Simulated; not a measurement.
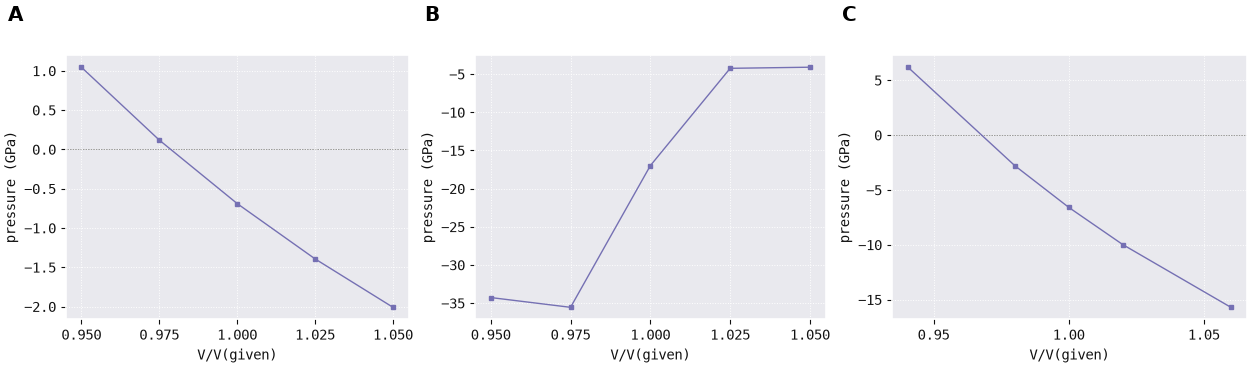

Each panel shows the pressure against V/V(given) for one of these solids: Co, P6_3/mmc (No. 194), 11.2 Å³/atom; EuTe, Fm-3m (No. 225), 35.7 Å³/atom; Mn, Im-3m (No. 229), 14.6 Å³/atom.

Computed with an electronic-structure code: periodic Kohn-Sham DFT of a crystal at fixed atoms, scaled to the stated factor times the given cell; pressure positive in compression. Level: PBE, collinear spin. The state reached is ferromagnetic.

Which panel belongs to which solid?

A is EuTe (pressure from −2.009 GPa to 1.046 GPa); B is Mn (pressure from −35.5 GPa to −4.1 GPa); C is Co (pressure from −15.7 GPa to 6.2 GPa).

For Co, limits of the calculation: no gap: field gradients move with the k mesh; the moment on Co can depend on the start; the atomic fractions, and in a volume scan the shape, are frozen while scaling, which makes layered, chain and framework solids too stiff.

For EuTe, limits of the calculation: no spin-orbit coupling on heavy atoms; open f shell, the state may not be the lowest.

For Mn, limits of the calculation: cell far from its zero-pressure volume; the volumes run don't bracket the minimum of the energy, so any equilibrium value is extrapolated; the moment on Mn can depend on the start.

Timing: 15 timed runs behind this needed 9.4 to 74 s of wall time each (median 16 s), on one thread (processor not recorded). The program was a development build.
